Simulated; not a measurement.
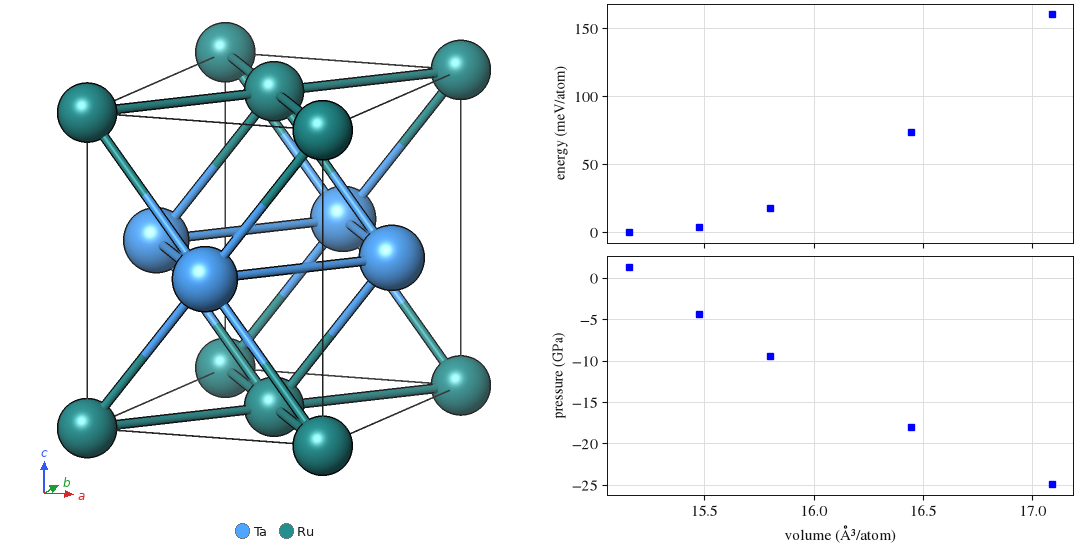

The plot gives the computed energy and pressure against volume for TaRu, space group Cmmm (No. 65). The conventional cell is drawn beside the plot.

Structure:
```
Ta Ru
1.0
     1.65412   -2.34161    0.00000
     1.65412    2.34161    0.00000
     0.00000    0.00000    4.16242
Ta Ru
1 1
Direct
  0.50000 0.50000 0.50000
  0.00000 0.00000 0.00000
```

Calculation: plane-wave DFT, no spin polarisation; energies at scaled volumes of the given cell, shape and fractions fixed, counted from the fit's minimum, third-order Birch-Murnaghan fit. Level: LDA.

- k mesh: 10×10×7
- occupations: Fermi–Dirac
- smearing width: 0.05 eV
- potentials: built-in PAW
- wave cutoff: 420 eV
- density cutoff: 1680 eV

The points at volume 16.12 Å³/atom and 16.77 Å³/atom are left out of the plot. What values does the calculation give there?

```tsv
volume (Å³/atom)	energy (meV/atom)	pressure (GPa)
16.12	41	-13.98
16.77	113	-21.66
```

Limits of the calculation: the atomic fractions, and in a volume scan the shape, are frozen while scaling, which makes layered, chain and framework solids too stiff.

Run time: a run of the LDA equation of state behind this (2 atoms in its input) took 72 s (wall time) on 2 threads of Intel Xeon at 2.5 GHz (Skylake/Cascade Lake). The host was shared, so the time is rough. The program was a development build.
